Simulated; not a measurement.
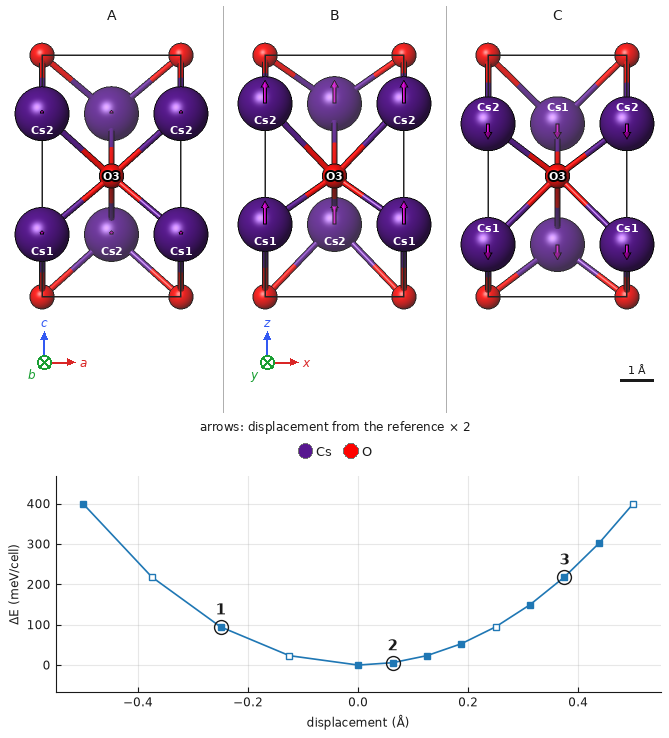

Crystalline CsO (Immm): the whole Cs sublattice is shifted rigidly, along Cartesian [0 0 1], all else fixed. The frames are shuffled; the numbered points of the plot belong to them. Hollow markers are points alike by symmetry, not computed again. The picture is a ball-and-stick view of the conventional cell (2 times the calculation's cell), seen along the b axis. Purple arrows: displacements from the reference. Lengths and directions refer to the drawn axes.

Computed with DFT r2SCAN, scalar-relativistic, plane waves, PAW. Settings: plane-wave cutoff 500 eV; k-point mesh 8 × 8 × 8; occupations gaussian; smearing width 0.05 eV; no spin polarisation. Energies (free energies at the smearing named) are counted from the cell as listed in its source, which wasn't relaxed.

Q: Match the frames to the points.

A: Point 1 is frame C (the displacement −0.25 Å, 95 meV/cell); 2 is frame A (the displacement 0.0625 Å, 6 meV/cell); 3 is frame B (the displacement 0.375 Å, 218 meV/cell). Of the computed points the lowest is at the displacement 0.00 Å, 0 meV/cell. At the ends of the scan the energy is 400 meV/cell (−0.50 Å) and 400 meV/cell (0.50 Å). A fit over the points gives a curvature at zero of about 3 eV/Å² per cell. The well is symmetric. The distortion takes the space group from Immm to Imm2.

Cost: 9 of the runs behind this (r2SCAN single point; inputs of 4 atoms) took 34 to 46 s of wall time each (median 44 s), on one thread of Arm Neoverse V1. Launch command: `dft run input.yaml --threads 1 --pin off --max-ram 2560MiB --backend cpu --events-out ev --progress --plain --runs-dir out`. The hosts were shared, and the program was a development build.
